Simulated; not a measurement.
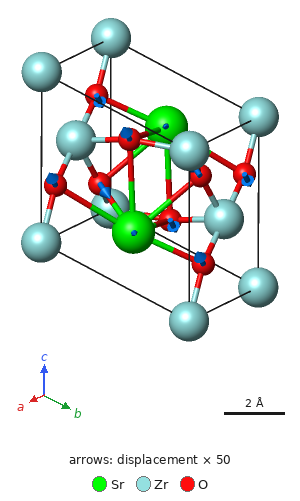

This is a relaxation of a crystal of SrZrO3 (built on the database structure type). The starting structure is drawn; blue arrows show the displacements (the part carried along by the change of the cell is left out), magnified 50 times.

Style: ball-and-stick. Shown: the cell of the calculation, slightly off an axis.

The calculation used DFT, PBEsol, plane waves, PAW. Settings: plane-wave cutoff 420 eV; k-point mesh 6 × 6 × 6; occupations fermi dirac; smearing width 0.02 eV; no spin polarisation; cell and atoms relaxed; force threshold 0.005 eV/Å.

**Which element moves most?**

Oxygen: up to 0.016 Å, against 0.003 Å for strontium.

**Describe the change and its energy.**

The energy falls by 7.3 meV per atom in 5 accepted moves (7 points after the start). Largest force component: 0.038 eV/Å at the start, 0.00032 eV/Å at the end. The pressure goes from −4.99 to 0.00 GPa. The SCF was repeated twice at an unchanged geometry on a basis and grid sized afresh for the cell, which shifted the energy by 1.3 meV per atom at most. The largest moves relative to the cell, 0.016 Å, are those of O atoms. Largest moves by element: O 0.016 Å, Sr 0.003 Å. Zr stays in place. The drawn cell changes as follows: a = b = c 5.844 → 5.779 Å (−1.1 %), γ 119.7° → 119.6°; the volume changes by −3.3 %. Some distances before and after: Sr–Zr 3.583 → 3.541 Å, O–Sr 2.637 → 2.596 Å, Sr–Zr 3.530 → 3.491 Å, O–Sr 2.516 → 2.480 Å. The space group stays Imma (No. 74).

The PBEsol relaxation behind this (10 atoms in its input) needed 36 s (wall time) on 4 threads of Arm Neoverse V2, with a peak memory of 0.66 GiB. The command was `dft run input.yaml --threads 4 --pin off --max-ram 6451MiB --backend cpu --events-out ev --progress --plain --runs-dir out`. The host was shared, and the program was a development build.
